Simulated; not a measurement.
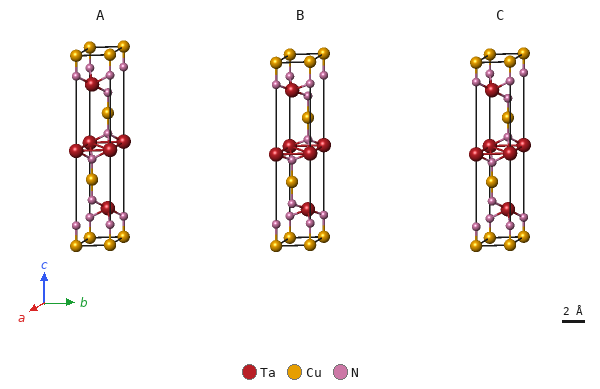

3 geometries from one relaxation of solid TaCuN$_{2}$ (set up in R-3m) (coarse preliminary run), in shuffled order. A ball-and-stick model of the conventional cell (3 times the calculation's cell), seen slightly off an axis. Lengths and directions refer to the drawn axes.

Theory: DFT PBE+D3(BJ), scalar-relativistic, plane waves, PAW. Set-up: plane-wave cutoff 420 eV; k-point mesh 6 × 6 × 6; occupations gaussian; smearing width 0.1 eV; no spin polarisation; cell and atoms relaxed; force threshold 0.05 eV/Å; at most 70 steps.

Put them in the order of the run, from the start to the converged end.

B, A, C. They are steps 0, 1, 5, at +389 meV per atom, +35.2 meV per atom relative to the last. The largest moves relative to the cell, 0.23 Å, are those of N atoms. Cu and Ta stay in place. The drawn cell changes as follows: a = b 3.136 → 3.128 Å (−0.3 %), c 17.438 → 17.449 Å (+0.1 %); the volume changes by −0.4 %. Some distances before and after: Cu–N 2.075 → 1.844 Å, N–Ta 1.992 → 2.096 Å, Ta–Ta 3.136 → 3.128 Å. Among the angles between lasting bonds that change: Ta–N–Ta 103.8° → 96.5°, Ta–N–Cu 114.7° → 120.5°. The space group stays R-3m (No. 166). After 4 accepted moves (5 points after the start) the energy has fallen by 389 meV per atom. Largest force component: 6.6 eV/Å at the start, 0.0009 eV/Å at the end. The pressure goes from 19.96 to −0.03 GPa. The SCF was repeated once at an unchanged geometry on a basis and grid sized afresh for the cell, which shifted the energy by 0.2 meV per atom at most.

Cost: the PBE+D3(BJ) cell relaxation behind this (4 atoms in its input) needed 2.9 s of wall time on 2 threads of AMD EPYC 9R45 (Zen 5), with a peak memory of 0.42 GiB. The command was `dft run input.yaml --threads 2 --pin off --max-ram 5120MiB --backend cpu --events-out ev --progress --plain --runs-dir out`. The host was shared with other jobs. The program was a development build.
